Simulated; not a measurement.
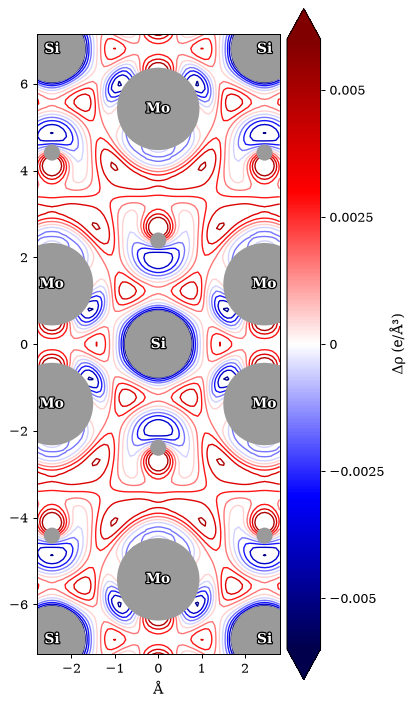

Si₃Mo₅: difference of two self-consistent densities at the same geometry, ρ(r2SCAN) − ρ(PBE), on the (110) plane of the conventional cell. Grey discs cover the cores, where the PAW densities can't be compared. Cores are masked to 0.8 Å (Si) and 1.0 Å (Mo).

Space group I4/mcm; not relaxed (largest force 0.4 eV/Å).

Both runs: unnamed code, scalar-relativistic, plane waves and PAW, same cutoff, k-points and PAW files (made with PBE).

What differs between the two levels of theory?

Answer. Against PBE, and outside the masked cores, the largest gain lies at the edge of the masked core of Mo, and the largest loss lies at the edge of the masked cores of Si and Mo. Bader charges are Si −0.44 and Mo +0.20 to +0.28 e with PBE and Si −0.53 and Mo +0.24 to +0.34 e with r2SCAN. Among metals such charges hang on how the charge between the atoms is shared out. At this volume the pressure is 4 GPa with PBE and 1 GPa with r2SCAN.

Run times: of two timed runs behind this (inputs of 16 atoms), the shorter took 1.7 min of wall time and the longer 2 min, on 4 threads of Arm Neoverse N1. The hosts were shared with other jobs. The program was a development build.
